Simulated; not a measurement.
## Mending a geometry relaxation on WTe₂

System: WTe₂ (6 atoms in the cell).
Method of the first run: DFT, PBE, dispersion d3bj, plane waves, PAW.

The structure derives from a Materials Project entry. Text and figures count atoms from 1; the logs count them from 0 in places.

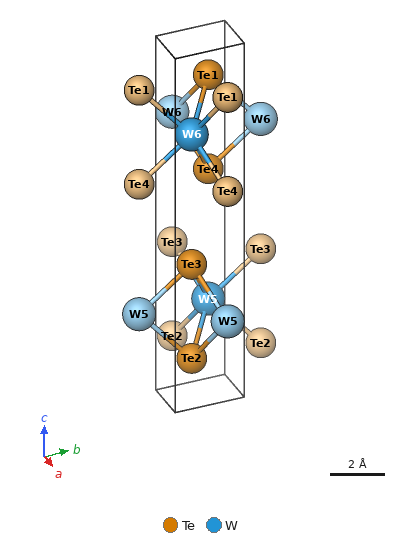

The starting structure (ball-and-stick view of the cell of the calculation, seen slightly off an axis; neighbours outside the cell are drawn fainter; atoms are numbered from 1 in the order of the input). An atom can appear more than once, as a periodic image. Near neighbours in the periodic cell (some may lie outside the picture): Te has 3 W at 2.72 Å; W has 6 Te at 2.72 Å.

### Input, the first run
```yaml
crystal:
  lattice:
    - [3.4998984102, 0.0, 0.0]
    - [-1.7499492051, 3.0310009339, 0.0]
    - [0.0, 0.0, 13.7428122156]
  atoms:
    - { symbol: Te, position: [0.3333333333, 0.6666666667, 0.8828370357] }
    - { symbol: Te, position: [0.6666666667, 0.3333333333, 0.1171629643] }
    - { symbol: Te, position: [0.6666666667, 0.3333333333, 0.3828370357] }
    - { symbol: Te, position: [0.3333333333, 0.6666666667, 0.6171629643] }
    - { symbol: W, position: [0.3333333333, 0.6666666667, 0.25] }
    - { symbol: W, position: [0.6666666667, 0.3333333333, 0.75] }
basis:
  ecutwfc: 420
kpoints:
  mp_grid: { grid: [12, 12, 2] }
hamiltonian:
  xc: pbe
  dispersion: d3bj
scf:
  occupations: { method: gaussian, width: 0.02 }
  max_iter: "yes please"
output:
  forces: true
  eigenvalues: true
  stress: true
relax:
  adjacent_minimum: "off"
  f_tol: 0.005
  max_steps: 80
  cell: { stress_tol: 0.05 }
```

Command:
```bash
dft run input.yaml --threads 4 --pin off --max-ram 10240MiB --backend cpu --events-out ev --progress --plain --runs-dir out
```

Hardware: 4 threads of Arm Neoverse V1, 24 GiB of memory available, shared host.

### Output (the first run)
```
Error: YAML parse error: error: line 22 column 13: invalid u64
  --> <input>:22:13
   |
20 | scf:
21 |   occupations: { method: gaussian, width: 0.02 }
22 |   max_iter: "yes please"
   |             ^ invalid u64
23 | output:
24 |   forces: true
   |
```

What went wrong, and how is the input to be mended?

Answer. This input holds a deliberate fault: a value of the wrong type. The program refused the input: “YAML parse error: error: line 22 column 13: invalid u64 --> <input>:22:13 | 20 | scf: 21 | occupations: { method: gaussian, width: 0.02 } 22 | max_iter: "yes please" | ^ invalid u64 23 | output: 24 | forces: true |”

A run of the same system that converges differs from this input as follows (lines with − go, lines with + come):
```diff
-  max_iter: "yes please"
```

### Output, shortened to warnings, some set-up lines, iterations and results (the second run)
```
Basis set: ecut = 420 eV, 2835 PW (Γ), exchange–correlation on 48×48×192 points (8 copies of the dense FFT grid, shifted against one another)
Symmetry: 24 space group operations
k-points: 38 of 288
Initial density: superposition of atomic densities (neutral atoms: chi_scale 0, normalization atom), corrected by the library's trained network
[...]
SCF iter   1: F=—  HF=-48692.996464 eV  |F-HF|=—  |Δ(HF+E_count)|=         —  Δρ=4.04e-3  dr2=8.57e-3  ethr=1.77e-3  ⟨swp⟩=7.5  Hψ=9483  notcnv=0  defer=3
SCF iter   2: F=—  HF=-48693.003960 eV  |F-HF|=—  |Δ(HF+E_count)|=   7.50e-3  Δρ=2.35e-3  dr2=2.59e-3  ethr=9.32e-6  ⟨swp⟩=2.0  Hψ=4464  notcnv=0  defer=111
SCF iter   3: F=—  HF=-48693.008013 eV  |F-HF|=—  |Δ(HF+E_count)|=   4.05e-3  Δρ=7.93e-4  dr2=1.25e-3  ethr=2.81e-6  ⟨swp⟩=2.0  Hψ=2915  notcnv=0  defer=111
SCF iter   4: F=—  HF=-48693.008309 eV  |F-HF|=—  |Δ(HF+E_count)|=   2.96e-4  Δρ=1.08e-4  dr2=2.00e-5  ethr=1.36e-6  ⟨swp⟩=2.0  Hψ=2533  notcnv=0  defer=111
SCF iter   5: F=—  HF=-48693.008318 eV  |F-HF|=—  |Δ(HF+E_count)|=   8.93e-6  Δρ=4.39e-5  dr2=3.86e-6  ethr=2.17e-8  ⟨swp⟩=2.0  Hψ=2695  notcnv=0  defer=111
[... 6 lines ...]
SCF iter   3: F=—  HF=-48693.008323 eV  |F-HF|=—  |Δ(HF+E_count)|=   6.29e-9  Δρ=1.39e-6  dr2=5.08e-9  ethr=1.34e-11  ⟨swp⟩=2.0  Hψ=2666  notcnv=0
SCF iter   4: F=—  HF=-48693.008323 eV  |F-HF|=—  |Δ(HF+E_count)|=   1.78e-9  Δρ=4.68e-7  dr2=8.62e-10  ethr=5.52e-12  ⟨swp⟩=2.0  Hψ=2704  notcnv=0
SCF iter   5: F=-48693.008323 eV  HF=-48693.008323 eV  |F-HF|=1.46e-11  |Δ(HF+E_count)|=  2.26e-10  Δρ=1.31e-7  dr2=4.99e-11  ethr=1.00e-12  ⟨swp⟩=3.9  Hψ=7772  notcnv=0
SCF 2 converged in 5 iterations: F = -48693.008323 eV  dr2 = 4.99e-11
relax step   2: F+E_penalty+E_count = -48693.00832292 eV  Δ(F+E_penalty+E_count) = -1.158e-8 eV  max|allowed force component| = 7.198e-4 eV/Å  Δτ_max = 0.0000 Å  P = -0.004 …
basis re-selected at this cell: Δ(F+E_penalty+E_count) = -1.158e-8 eV, ΔP = +0.000 GPa vs the last step (what re-selecting the basis moved, of the pressure what is left beyond the Pulay correction that the steps carried, after the strain that the cell walked since its last selection, with what the …
SCF converged after 5 iterations
Free energy (F): -48693.008323 eV
Harris-Foulkes:  -48693.008323 eV  (|F-HF|=1.46e-11)
Internal energy: -48693.008323 eV  (E = F + TS)
E sigma→0 (E₀):  -48693.008323 eV
Fermi energy:    13.883817 eV
--- Per-component energies (eV) ---
  E_band       = -1158.035611
  E_kinetic    = 1628.702730
  E_local      = -6547.237094  (includes V_loc(G=0)·N_el)
  E_nonlocal   = -1236.542291
  E_hartree    = 3833.944673
  E_xc         = -1033.049537
  E_vxc        = -897.172997  (∫ρ·V_xc dr)
  E_paw        = -35776.951540  (= ΣΔE_a)
  E_vpaw       = -1773.674802  (= ΣTr[D̂ρ^β])
  E_aug_tail   = -0.000763  (compensation charges beyond the density's cutoff)
  E_ewald      = -9558.585033
  E_disp       = -3.289469  (pairwise vdW)
  E_smearing   = -0.000000  (= −TS)
  E_closure    = 0.000000  (closes the sum)
  Σ components = -48693.008323   (vs F -48693.008323, Δ=0.00e0)
--- Forces (eV/Å), atoms counted from 1 ---
  atom   1  Te    -0.00000000    -0.00000000     0.00071980
  atom   2  Te    -0.00000000     0.00000000    -0.00071980
  atom   3  Te     0.00000000     0.00000000     0.00071980
  atom   4  Te     0.00000000    -0.00000000    -0.00071980
  atom   5  W      0.00000000     0.00000000     0.00000000
  atom   6  W     -0.00000000     0.00000000     0.00000000
  max |Σ_I F_I| component: 1.85e-17 eV/Å
--- Stress (GPa, compression-positive) ---
       -0.001366       0.000000      -0.000000
        0.000000      -0.001366      -0.000000
       -0.000000      -0.000000      -0.010656
  P = ⅓ Tr σ = -0.0045 GPa (-0.045 kbar)
--- Relaxed structure (1 steps of the walk, 1 accepted, 1 SCFs on fresh bases) ---
  F+E_penalty+E_count = -48693.00832292 eV   max|allowed force component| = 7.198e-4 eV/Å   (the final SCF, on the basis selected at the relaxed cell)
  cell:  # Å, volume = 145.7864 Å³
    - [3.499898410201172, 0.0, 0.0]
    - [-1.749949205100586, 3.031000933898985, 0.0]
    - [0.0, 0.0, 13.7428122156]
  atoms:
    - { symbol: Te, position: [0.33333333333333337, 0.6666666666666667, 0.8828370357] }
[...]
```

### The two runs side by side

```tsv
quantity	the first run	the second run
outcome	refused	converged
free energy per atom (eV)	–	−8115.5014
gap on the mesh (eV)	–	0.77
pressure (GPa)	–	0.00
volume per atom (Å³)	–	24.30
largest force (eV/Å)	–	0.001
SCF iterations	–	12
irreducible k-points	–	38
```

Notes on the second run: Spin–orbit coupling is left out, which matters for W.
